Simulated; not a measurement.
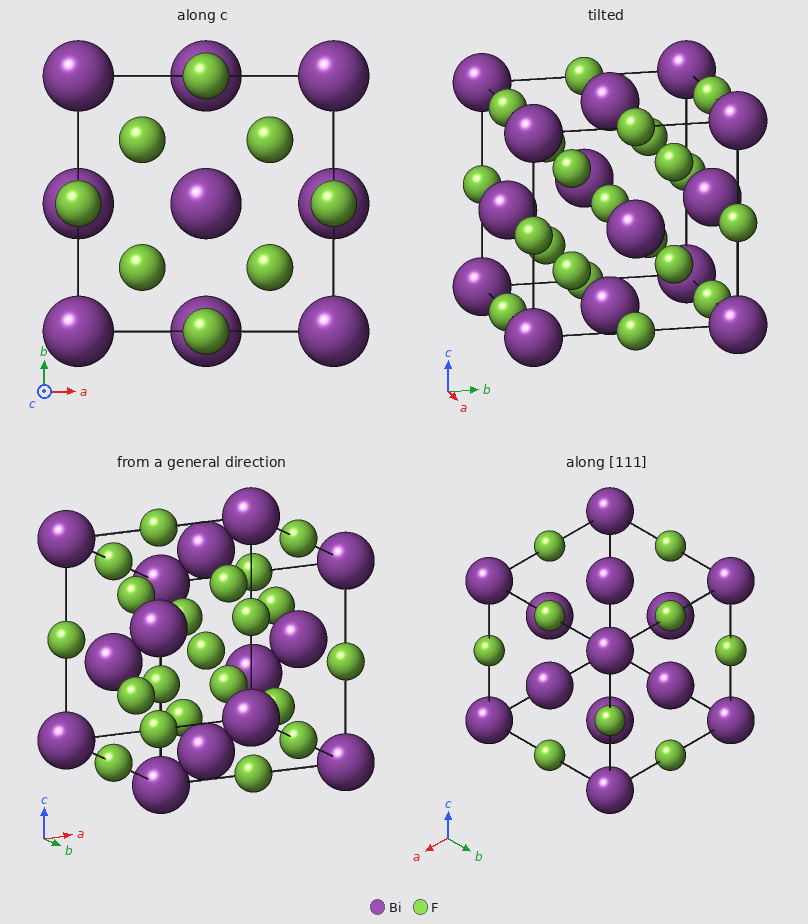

The structure above is drawn in spheres-only style and viewed along the c axis, slightly off an axis, from a general direction and along [111]. The frame is the conventional unit cell; atoms at its boundary are shown with their periodic copies.

Q: Count the atoms and give the formula.

A: BiF3. The cell holds 4 Bi, 12 F, counting shared atoms by their share.

Q: Which Bravais lattice does it have?

A: Face-centred cubic.

Q: What is the Hermann-Mauguin symbol of the space group?

A: Fm-3m (No. 225), with Bi on 4a, F on 4b and F on 8c.

Q: To which structure type does it belong?

A: D0₃ (BiF₃ or Fe₃Al type).

Source of the structure: a measured structure from the Crystallography Open Database. Earlier steps of the study may have refined or changed the cell and positions. An electronic-structure calculation with the program was run on it.

Run time: the LC-wPBE single point behind this (4 atoms in its input) took 34 s of wall time on 2 threads (processor not recorded). The program was a development build.
